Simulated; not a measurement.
TiRh: several calculations on one system

### Relaxation

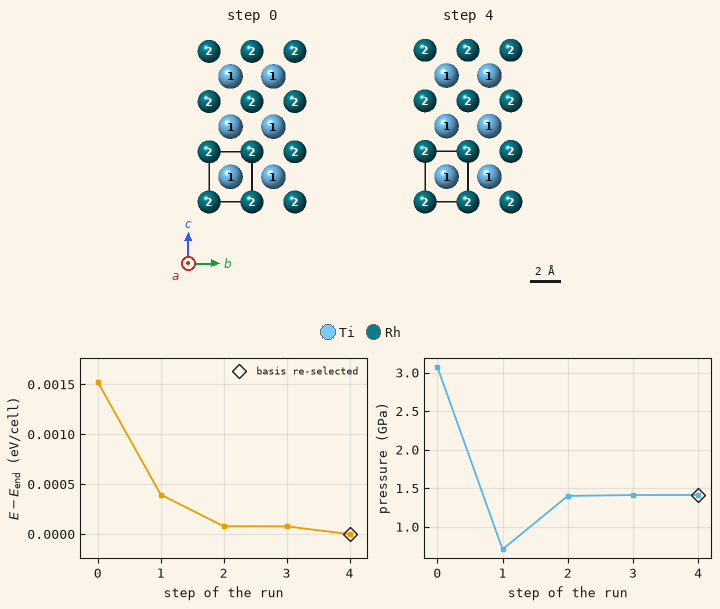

First and last geometry of a relaxation of a crystal of TiRh (set up in P4/mmm), with the history of the run. A spheres-only model of the cell of the calculation, repeated 1 × 2 × 3 with one cell outlined, seen along the a axis.

Case: biaxial strain in the a-b plane of -1.0 %; c and atoms relaxed.

All numbers below come from DFT PBEsol, scalar-relativistic, plane waves, PAW. (plane-wave cutoff 420 eV; k-point mesh 18 × 18 × 16; occupations gaussian; smearing width 0.1 eV; no spin polarisation; cell relaxed at fixed a, b, gamma; force threshold 0.008 eV/Å; at most 40 steps)

Q: Did the run converge, and what did it change?

A: It converged. The atoms keep their places relative to the cell (all moves are under 0.005 Å). The drawn cell changes as follows: a = b unchanged at 2.897 Å, c 3.390 → 3.416 Å (+0.7 %); the volume changes by +0.7 %. Near-neighbour distances that change, for instance: Ti1–Rh2 2.659 → 2.667 Å. The space group stays P4/mmm (No. 123). After 3 accepted moves (4 points after the start) the energy has fallen by 1.5 meV per cell of the calculation. All forces vanish by symmetry, so only the cell relaxes. Pressure: 3.08 GPa at the start and 1.41 GPa at the end. At 1 point the geometry stayed and the basis and grid were re-selected for the new cell (energy shift of 0.1 meV per cell of the calculation at most each time). The run took 55 s on 1 thread of Arm Neoverse V2, on a shared host, peak memory 0.53 GiB.

| step | E − E(0), meV/atom | pressure, GPa | volume, Å³/atom | note |
| --- | --- | --- | --- | --- |
| 0 | 0.00 | 3.08 | 14.228 |  |
| 1 | -0.56 | 0.71 | 14.380 |  |
| 2 | -0.72 | 1.40 | 14.335 |  |
| 3 | -0.72 | 1.41 | 14.334 |  |
| 4 | -0.76 | 1.41 | 14.334 | same geometry, new basis |

### Relaxation

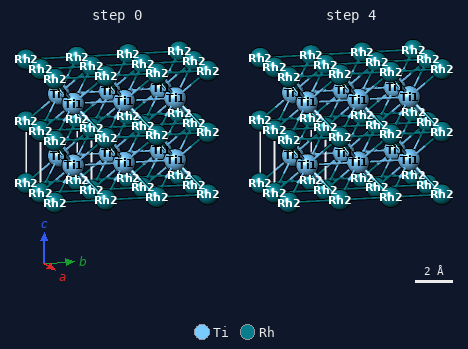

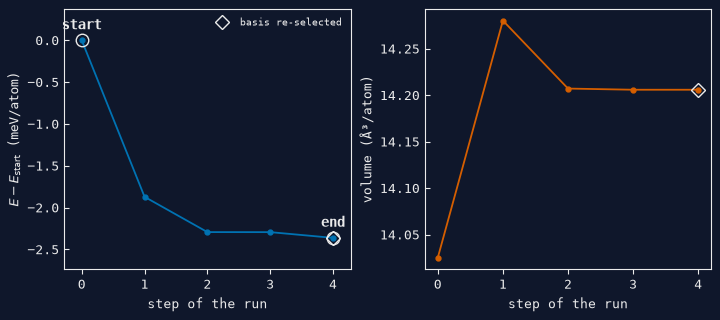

First and last geometry of a relaxation of crystalline TiRh (set up in P4/mmm), with the history of the run. Style: ball-and-stick. Shown: the cell of the calculation, repeated 2 × 3 × 2 with one cell outlined, slightly off an axis.

Case: biaxial strain in the a-b plane of -2.0 %; c and atoms relaxed.

Level of theory: DFT PBEsol, scalar-relativistic, plane waves, PAW.

Input file:
```yaml
crystal:
  lattice:
    - [2.8678234113, 0.0, 0.0]
    - [0.0, 2.8678234113, 0.0]
    - [0.0, 0.0, 3.4106537779]
  atoms:
    - { symbol: Ti, position: [0.5, 0.5, 0.5] }
    - { symbol: Rh, position: [0.0, 0.0, 0.0] }
basis:
  ecutwfc: 420
kpoints:
  mp_grid: { grid: [18, 18, 16] }
hamiltonian:
  xc: pbesol
scf:
  occupations: { method: gaussian, width: 0.1 }
output:
  forces: true
  stress: true
  eigenvalues: true
relax:
  adjacent_minimum: "off"
  f_tol: 0.008
  max_steps: 40
  cell: { stress_tol: 0.015, fix: [a, b, gamma] }
```

Command:
```bash
dft run input.yaml --threads 1 --pin off --max-ram 2560MiB --backend cpu --events-out ev --progress --plain --runs-dir out
```

Q: What do the curves and the structures tell?

A: It converged. The atoms keep their places relative to the cell (all moves are under 0.005 Å). The volume changes by +1.3 %, with a = b unchanged at 2.868 Å, c 3.411 → 3.455 Å (+1.3 %). Among the contacts that change: Ti1–Rh2 2.650 → 2.664 Å. The space group stays P4/mmm (No. 123). The energy falls by 2.4 meV per atom in 3 accepted moves (4 points after the start). All forces vanish by symmetry, so only the cell relaxes. The pressure goes from 6.32 to 3.32 GPa. The SCF was repeated once at an unchanged geometry on a basis and grid sized afresh for the cell, which shifted the energy by 0.1 meV per atom at most.

### A change

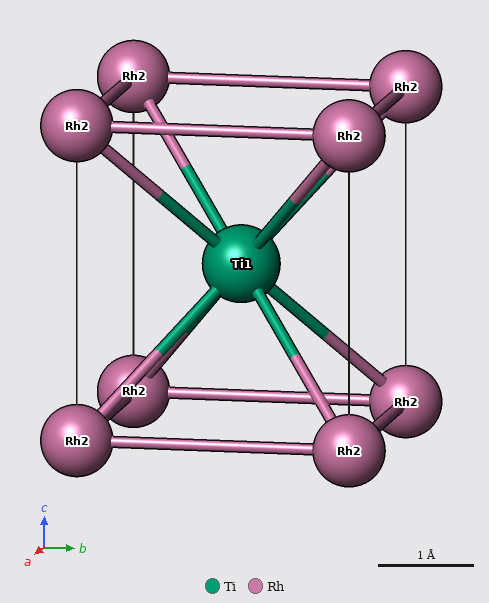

Reference structure: crystalline TiRh (set up in P4/mmm). Style: ball-and-stick. Shown: the cell of the calculation, slightly off an axis.

The calculation used an electronic-structure code, DFT PBEsol, scalar-relativistic, plane waves, PAW. Set-up: plane-wave cutoff 420 eV; k-point mesh 18 × 18 × 16; occupations gaussian; smearing width 0.1 eV; no spin polarisation.

Now this is done to it. Biaxial strain in the a–b plane, +3.0 %, is applied. The c axis and the atoms are relaxed.

**What is the effect?**

It costs 13.8 meV per atom. Pressure: 0.1 GPa before, −2.3 GPa after. The principal stresses (compression positive) are 0.0 GPa along c and −3.4 GPa across it. The drawn cell changes as follows: a = b 2.926 → 3.014 Å (+3.0 %), c 3.370 → 3.220 Å (−4.5 %); the volume changes by +1.4 %. The atoms keep their places relative to the cell (all moves are under 0.005 Å). Some distances before and after: Ti–Ti 2.926 → 3.014 Å, Rh–Rh 2.926 → 3.014 Å. The space group stays P4/mmm (No. 123).

Drawn alike, the variant:

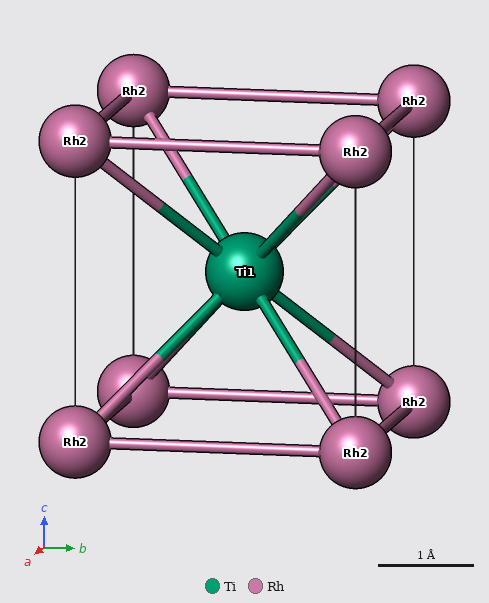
